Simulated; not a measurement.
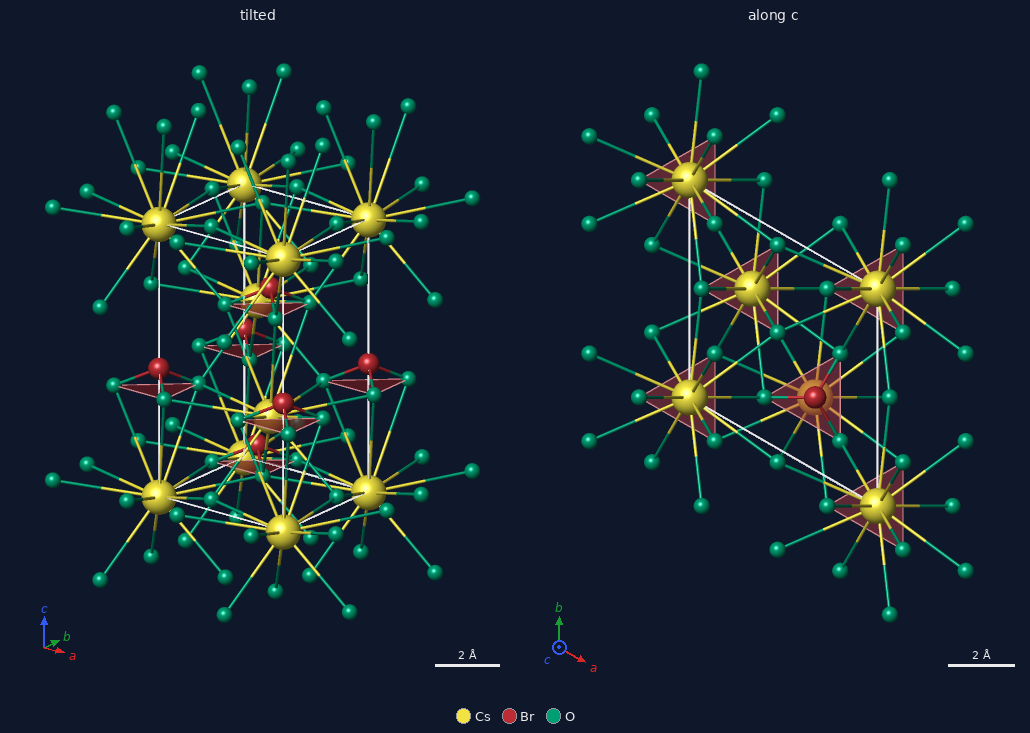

Polyhedral representation of a periodic structure, projected slightly off an axis and along the c axis. The edges of the conventional unit cell are marked. A few atoms beyond the faces are included.

CsBrO3, space group R3m (No. 160), a = 6.629 Å, b = 6.629 Å, c = 8.759 Å, α = 90.00°, β = 90.00°, γ = 120.00°. Provenance: a structure listed in the Materials Project. Earlier steps of the study may have refined or changed the cell and positions. A calculation with the program used it as input.

This one geometry was computed with an electronic-structure code (DFT, plane waves, PAW) at four levels of theory: PBE, PBE with spin-orbit coupling, r2SCAN and PBEsol.

Q: Which level gives the highest pressure at this volume, and what does that say about its equilibrium volume?

A: Highest: PBE (0.0 GPa) and PBE with spin-orbit coupling (0.0 GPa), which points to the largest equilibrium volume. Lowest, with the smallest volume: r2SCAN (-2.8 GPa). Levels within 0.5 GPa of each other can't be told apart.

Q: How does the band gap change with the level of theory?

A: PBE with spin-orbit coupling: a gap of 4.18 eV, direct; PBEsol: a gap of 4.22 eV, direct; PBE: a gap of 4.27 eV, direct; r2SCAN: a gap of 4.64 eV, direct.

Q: Collect the results in a table.

A:
| level | cutoff (eV) | k-mesh of the run's cell | gap (eV) | pressure (GPa) |
| --- | --- | --- | --- | --- |
| PBE | 420 | 6×6×6 | 4.27 | 0.0 |
| PBE with spin-orbit coupling | 420 | 6×6×6 | 4.18 | 0.0 |
| r2SCAN | 500 | 6×6×6 | 4.64 | -2.8 |
| PBEsol | 420 | 6×6×6 | 4.22 | -2.1 |

Gaps are taken on the k-mesh, the band path or extra points of each run.

Wall times with 5 atoms in the input: PBEsol single point, 2.3 min; PBE single point with spin-orbit coupling, 2.3 min; PBE single point, 2.5 min; r2SCAN single point, 3.1 min. They ran on one thread of AMD EPYC 7R43 (Zen 3). Launch command: `dft run input.yaml --threads 1 --pin off --max-ram 2560MiB --backend cpu --events-out ev --progress --plain --runs-dir out`. The times give a sense of scale, and aren't a controlled comparison. The hosts were shared, and the program was a development build.
